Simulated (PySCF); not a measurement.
# CHF3 (trifluoromethane) at 6 levels

Aim: a comparison of 6 runs (B3LYP/STO-3G, UPBE0/STO-3G, BCCD(T)/STO-3G, QCISD(T)/STO-3G, CISD/STO-3G, FCI/STO-3G) of CHF3 (trifluoromethane). The job is set up through a Python script.

The results are computed with PySCF 2.14.0.

4 further runs of the same task are left out: 1 that didn't finish, 3 set aside as unsound or not needed.

**Experimental background.**

Trifluoromethane (CHF₃), free molecule: measured properties

The values refer to the CHF₃ molecule in the gas, except for one set of distances and angles taken in the dense fluid. The rotational constant perpendicular to the symmetry axis is 10348.74 MHz, from a compilation of rotational spectroscopy [11]. Reference works give the electric dipole moment as 1.651 D [10], 1.65 D [9] and 5.51 × 10⁻³⁰ C m [8], which are the same value within rounding.

For the geometry, an earlier gas-phase electron diffraction experiment, quoted in a later paper, gave C–F = 1.3284 ± 0.0031 Å, H–C = 1.091 ± 0.014 Å and an F–C–F angle of 108.58 ± 0.44° [6]. A compiled value of that angle is 108.6° [7].

The later paper itself combined neutron and hard X-ray diffraction on the fluid around its critical point, at tens of bar and between about 25 and 60 °C. It found C–F = 1.327 Å and H–C = 1.088 Å, with nonbonded distances of 2.153 Å for F···F and 1.995 Å for H···F [6]. Both bond lengths agree with the electron diffraction results within the uncertainties of the latter. The angles in the fluid, F–C–F = 108.4° and H–C–F = 111.0°, were not refined directly but derived from the maxima of the distance distributions [6]. The H–C–F angle is about half a degree wider than exact threefold symmetry would allow with that F–C–F angle, so the two are better not imposed together on a rigid model.

The compiled first ionisation energy is 13.86 eV [1]. X-ray photoelectron spectroscopy of the free molecule gives core-level binding energies of 299.1 ± 0.2 eV for C 1s, from work of 1970, and 694.1 ± 0.2 eV for F 1s [5]. The mean static polarisability, obtained from the dielectric constant, is 3.97 × 10⁻⁴⁰ C² m² J⁻¹ [8]; it includes the vibrational (atomic) contribution and is therefore larger than a purely electronic polarisability.

Two compiled standard enthalpies of formation of the gas, −697.51 kJ/mol [2] and −695.4 kJ/mol [4], differ by 2.1 kJ/mol. The CF₃ deformation ν₃ is listed at 697 cm⁻¹ [12], an old value but close to the modern one of roughly 700 cm⁻¹.

The remaining values are doubtful. An older compiled heat of formation, −164.5 kcal/mol [3], is some 7 to 9 kJ/mol less negative than the two above. The atomisation enthalpy from the same work, 444.6 kcal/mol [3], is tied to that heat of formation and is therefore likely to be about 2 kcal/mol too small. Zero-point energy, roughly 16 kcal/mol in this molecule, also lowers the atomisation enthalpy relative to a static electronic calculation. The C–F stretching mode ν₂ is listed at 1117 cm⁻¹ [12], an old value well below the modern one of roughly 1140 cm⁻¹, and is a poor reference for a computed frequency.

Sources

[1] a printed reference work, on gas-phase proton affinities and ionisation energies
[2] a printed reference work, on standard thermodynamic data of inorganic and organic substances
[3] a printed reference work, on atomization energies and formation heats of organic molecules
[4] a printed reference work, on standard thermodynamic properties of carbon compounds
[5] a printed reference work, on core-level binding energies of small gas molecules
[6] "The structure of fluid trifluoromethane and methylfluoride" (2000, arXiv:cond-mat/0006157)
[7] a printed reference work, on bond angles and electron pair repulsion in molecules
[8] a printed reference work, on molecular polarisabilities and hyperpolarisabilities of small molecules
[9] a printed reference work, on gas-phase electric dipole moments of small molecules
[10] a printed reference work, on electric dipole moments of small molecules
[11] a printed reference work, on rotational energy levels of symmetric rotor molecules
[12] a printed reference work, on photoelectron spectra of fluoromethanes and halogenated ethane

This is context; the session makes no direct comparison.

### 1 The system as given

CHF3: 5 atoms, total charge 0, spin state singlet. SMILES: `FC(F)F`. The F1–C2 distance was set to 1.991 Å, away from the relaxed value. At this shape a bond of the SMILES string is far longer than usual.

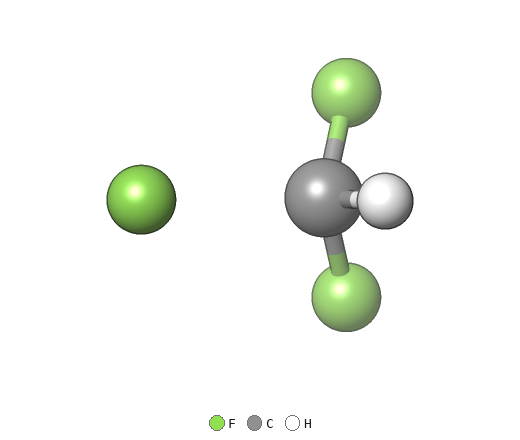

Viewed from a chosen angle; fluorine green, carbon grey, hydrogen white.

### 2 The energy at B3LYP/STO-3G (run 1)

The input, calc.py:

```python
from pyscf import gto, dft

system = gto.M(
    atom='''
F     -1.910447    -0.993773     3.040885
C      0.035810     0.103198     0.012850
F      1.969888    -1.464405    -0.297481
F     -1.457489    -0.073265    -1.996288
H      0.713504     2.062617     0.249349
''',
    basis='sto-3g',
    max_memory=1860,
    charge=0,
    verbose=4,
    unit='bohr',
)

ks = dft.RKS(system)
ks.xc = 'b3lyp'
ks.conv_tol = 1e-10
ks.grids.level = 5
ks.kernel()
if not ks.converged:
    ks = ks.newton().run(ks.mo_coeff, ks.mo_occ)

energy = ks.e_tot
print('E = %.10f Eh' % energy)
```

Run with:

```sh
OMP_NUM_THREADS=1 python calc.py
```

Log:

```text
PySCF version 2.14.0

[... 75 lines left out ...]
converged SCF energy = -333.264741618945
E = -333.2647416189 Eh
```

Run time: 3.9 s. Hardware: 1 thread of Arm Neoverse V2, shared host; peak memory 0.21 GiB.

### 3 A single-point energy at UPBE0/STO-3G (run 2)

The input, start.xyz:

```xyz
5

F     -1.010965    -0.525882     1.609167
C      0.018950     0.054610     0.006800
F      1.042420    -0.774930    -0.157420
F     -0.771270    -0.038770    -1.056390
H      0.377570     1.091490     0.131950
```

The input, run.py:

```python
from pyscf import gto, dft

mol = gto.Mole()
mol.atom = 'start.xyz'
mol.charge = 0
mol.basis = 'sto-3g'
mol.max_memory = 1860
mol.verbose = 4
mol.build()

mf = dft.UKS(mol)
mf.xc = 'pbe0'
mf.grids.level = 5
mf.conv_tol = 1e-10
mf.kernel()
if not mf.converged:
    mf = mf.newton().run(mf.mo_coeff, mf.mo_occ)
for _ in range(3):
    mo, _, stable, _ = mf.stability(return_status=True)
    if stable:
        break
    mf.kernel(mf.make_rdm1(mo, mf.mo_occ))

energy = mf.e_tot
print('Final energy', energy)
```

Run with:

```sh
OMP_NUM_THREADS=1 python run.py
```

Log:

```text
PySCF version 2.14.0

[... 114 lines left out ...]
converged SCF energy = -333.008472138279  <S^2> = 1.2710082e-09  2S+1 = 1
[... 92 lines left out ...]
converged SCF energy = -333.008581184993  <S^2> = 0.063682276  2S+1 = 1.1201469
[... 2 lines left out ...]
Final energy -333.00858118499343
```

Wall time 26 s (1 thread of Arm Neoverse V2, shared host); peak memory 0.42 GiB.

Runs 3 to 5 aren't shown in full; the table further down has their settings and results.

### 4 The energy at FCI/STO-3G (run 6)

The input, geometry.xyz:

```xyz
5
CHF3
F     -1.010965    -0.525882     1.609167
C      0.018950     0.054610     0.006800
F      1.042420    -0.774930    -0.157420
F     -0.771270    -0.038770    -1.056390
H      0.377570     1.091490     0.131950
```

The input, calc.py:

```python
from pyscf import gto, mcscf

mol = gto.Mole()
mol.atom = 'geometry.xyz'
mol.verbose = 3
mol.basis = 'sto-3g'
mol.max_memory = 1860
mol.charge = 0
mol.build()

hf = mol.RHF()
hf.conv_tol = 1e-10
hf.kernel()
if not hf.converged:
    hf = hf.newton().run(hf.mo_coeff, hf.mo_occ)

cas = mcscf.CASCI(hf, hf.mo_coeff.shape[-1] - 4, (mol.nelec[0] - 4, mol.nelec[1] - 4))  # full CI above the frozen core
cas.fix_spin_(ss=0.0)
cas.kernel()
etot = cas.e_tot
print(f'total energy: {etot:.8f} hartree')
```

Run with:

```sh
OMP_NUM_THREADS=1 python calc.py
```

Log:

```text
converged SCF energy = -331.9298888668
CASCI E = -332.136331825879  E(CI) = -144.101779183939  S^2 = 0.0000000
total energy: -332.13633183 hartree
```

It took 8.6 min on 1 thread of Arm Neoverse V2, shared host; peak memory 1.4 GiB.

### 5 The series

| run | level | follow instability | integration grid | energy (Eh) | dipole moment (D) of the reference | HOMO energy (eV) | LUMO energy (eV) | wall time |
| --- | --- | --- | --- | --- | --- | --- | --- | --- |
| 1 | B3LYP/STO-3G | – | 5 | -333.264742 | 1.60 | -3.60 | 1.51 | 3.9 s |
| 2 | UPBE0/STO-3G | yes | 5 | -333.008581 | 1.60 | -3.97 | 1.64 | 26 s |
| 3 | BCCD(T)/STO-3G | – | – | -332.134894 | – | – | – | 0.98 s |
| 4 | QCISD(T)/STO-3G | – | – | -332.135452 | 1.48 | -8.79 | 5.50 | 0.76 s |
| 5 | CISD/STO-3G | – | – | -332.113896 | 1.48 | -8.79 | 5.50 | 0.68 s |
| 6 | FCI/STO-3G | – | – | -332.136332 | 1.48 | -8.79 | 5.50 | 8.6 min |

### 6 Summary of results

| quantity | value |
| --- | --- |
| run 6: total energy | -332.13633 Eh |
| run 6: dipole moment (Hartree–Fock density) | 1.48 D |
| run 6: HOMO energy (Hartree–Fock orbitals) | -8.79 eV |
| run 6: LUMO energy (Hartree–Fock orbitals) | 5.50 eV |
| run 6: HOMO–LUMO gap (Hartree–Fock orbitals) | 14.29 eV |
| run 6: correlation energy (4 core orbitals frozen) | -206.4 mEh |

In words: Against full CI in this basis: BCCD(T) +1.4 mEh; QCISD(T) +0.9 mEh; CISD +22.4 mEh. Totals of different functionals can't be ranked against each other. In runs 1, 2, 3, 4, 5, 6 the basis is minimal, so the values are rough. All runs together took 9.1 min, the longest 8.6 min.
